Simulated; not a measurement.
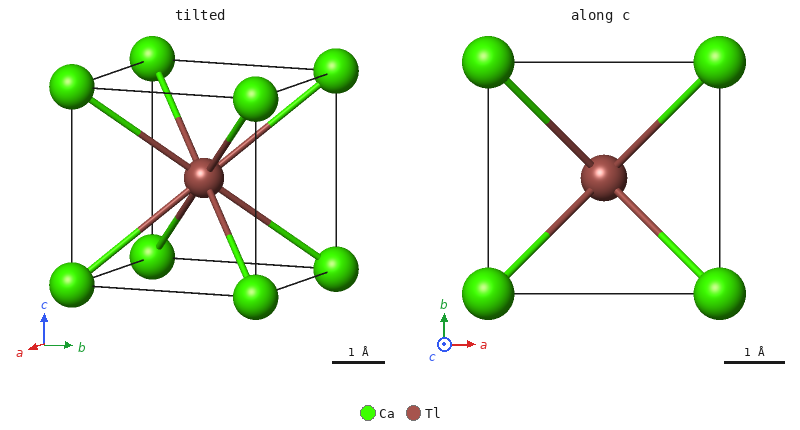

Ball-and-stick representation of a periodic structure, projected slightly off an axis and along the c axis. Thin lines show the conventional unit cell, with boundary atoms drawn in all their periodic places. Cell: a = 3.90 Å, b = 3.90 Å, c = 3.90 Å, α = 90.00°, β = 90.00°, γ = 90.00°.

The cell started as a structure as deposited in the Crystallography Open Database. Earlier steps of the study may have refined or changed the cell and positions. It went into a calculation with the program.

### What is this?

This is CaTl. The lattice is primitive cubic and the space group Pm-3m (No. 221). The structure type is caesium chloride (CsCl, B2) type. Counting shared atoms by their share gives 1 Ca, 1 Tl, or 2 atoms. Each Ca atom is coordinated by eight Tl in a cubic arrangement at about 3.4 Å. Each Tl atom is coordinated by eight Ca in a cubic arrangement at about 3.4 Å. The bonds build a three-dimensional framework.

Setup: DFT LDA, scalar-relativistic, plane waves, PAW; a basis cut at 420 eV, a 12×12×12 mesh of k-points, Gaussian smearing of 0.1 eV, no spin polarisation.

### What is the electronic character?

A metal: bands cross the Fermi level.

### How charged are the atoms, by the Bader scheme?

Ca +1.21 e; Tl -1.21 e.

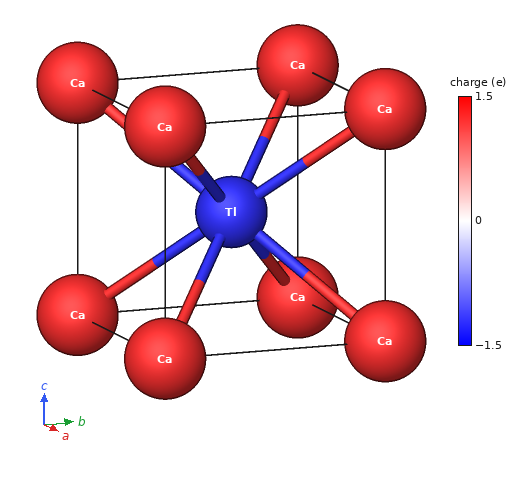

The atoms coloured by those charges. The run's cell of 2 atoms is drawn.

### Is the structure in equilibrium?

No. All forces vanish to within 0.01 eV/Å. The pressure is -3.7 GPa, so the cell would contract.

Time and hardware: the LDA single point behind this (2 atoms in its input) took 44 s on one thread of Intel Xeon at 2.5 GHz (Skylake/Cascade Lake), with a peak memory of 0.42 GiB. Launch command: `dft run input.yaml --threads 1 --pin off --max-ram 2560MiB --backend cpu --events-out ev --progress --plain --runs-dir out`. The host was shared with other jobs. The program was a development build.
